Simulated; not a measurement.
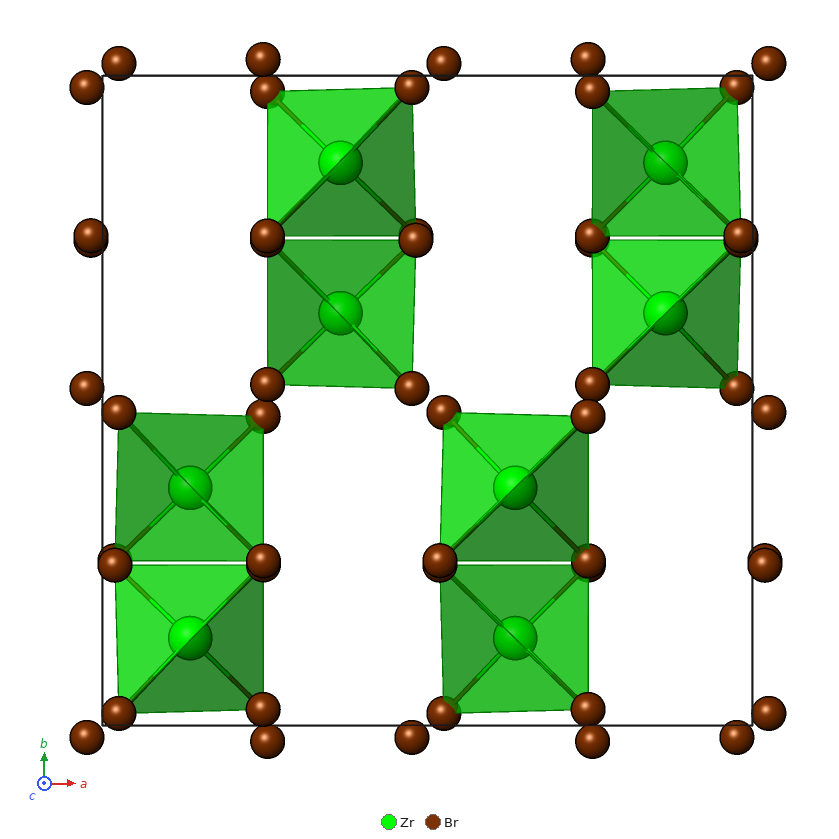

Shown here is a polyhedral view of the crystal, taken along the c axis. The frame is the conventional unit cell; atoms at its boundary are shown with their periodic copies.

The box has a = 12.711 Å, b = 12.711 Å, c = 12.711 Å, α = 90.00°, β = 90.00°, γ = 90.00°.

The bonds drawn are Br–Zr up to 3.12 Å (cut-off distances).

The composition is ZrBr$_{4}$.

**To which atoms is each Zr bonded?**

Each Zr has four Br in a tetrahedral arrangement at about 2.5 Å.

**Which atoms are bonded to Br?**

One Zr at about 2.5 Å.

**What is the topology of the bonding, in broad terms?**

The bonds build separate ZrBr4 groups.

**What are the polyhedra, and do they share corners, edges or faces?**

The polyhedra are ZrBr4 tetrahedra; they share no atoms with one another.

The model was built from a structure listed in the Materials Project. The geometry was optimised with DFT PBE, scalar-relativistic, plane waves, PAW.

Run time: the PBE cell relaxation behind this (40 atoms in its input) took 38 s of wall time on 4 threads of Intel Xeon 6975P-C (Granite Rapids), with a peak memory of 7.2 GiB. The host was shared, and the program was a development build.
